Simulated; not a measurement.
System: Mo₂C, space group P-3m1 (No. 164).

Starting cell:
```
CELL_PARAMETERS angstrom
3.05605 0.00000 0.00000
-1.52802 2.64662 0.00000
0.00000 0.00000 4.63896
ATOMIC_POSITIONS crystal
Mo 0.66667 0.33333 0.75023
Mo 0.33333 0.66667 0.24977
C 0.00000 0.00000 0.50000
```

Method: plane-wave DFT, no spin polarisation; energies at scaled volumes of the given cell, shape and fractions fixed, counted from the fit's minimum, third-order Birch-Murnaghan fit. Level: PBE.

```json
{"setting": "k mesh", "value": "10×10×6"}
{"setting": "occupations", "value": "Fermi–Dirac"}
{"setting": "smearing width", "value": "0.05 eV"}
{"setting": "potentials", "value": "built-in PAW"}
{"setting": "wave cutoff", "value": "420 eV"}
{"setting": "density cutoff", "value": "1680 eV"}
```

Predict the energy against volume. The volume takes the values 11.76, 12.01, 12.26, 12.51, 12.76, 13.01, 13.26 Å³/atom.

A third-order Birch–Murnaghan fit gives V0 = 12.59 Å³/atom, B0 = 298 GPa and B′ = 4.3. The energy is 57.62 meV/atom at volume 11.76 Å³/atom and 30.16 meV/atom at 13.26 Å³/atom; the lowest computed point is at volume 12.51 Å³/atom (0.50 meV/atom).

| volume (Å³/atom) | energy (meV/atom) |
| --- | --- |
| 11.76 | 57.62 |
| 12.01 | 27.14 |
| 12.26 | 8.49 |
| 12.51 | 0.50 |
| 12.76 | 2.05 |
| 13.01 | 12.24 |
| 13.26 | 30.16 |

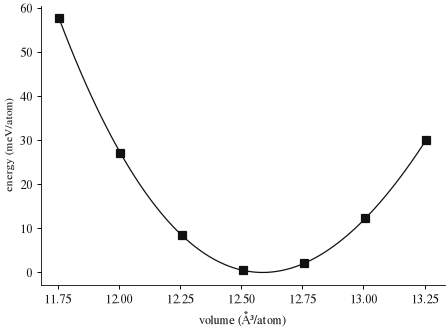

Keep in mind: the atomic fractions, and in a volume scan the shape, are frozen while scaling, which makes layered, chain and framework solids too stiff.

Time and hardware: the PBE equation of state behind this (3 atoms in its input) took 18 s of wall time on 2 threads of Intel Xeon at 2.7 GHz. The host was shared, and the program was a development build.
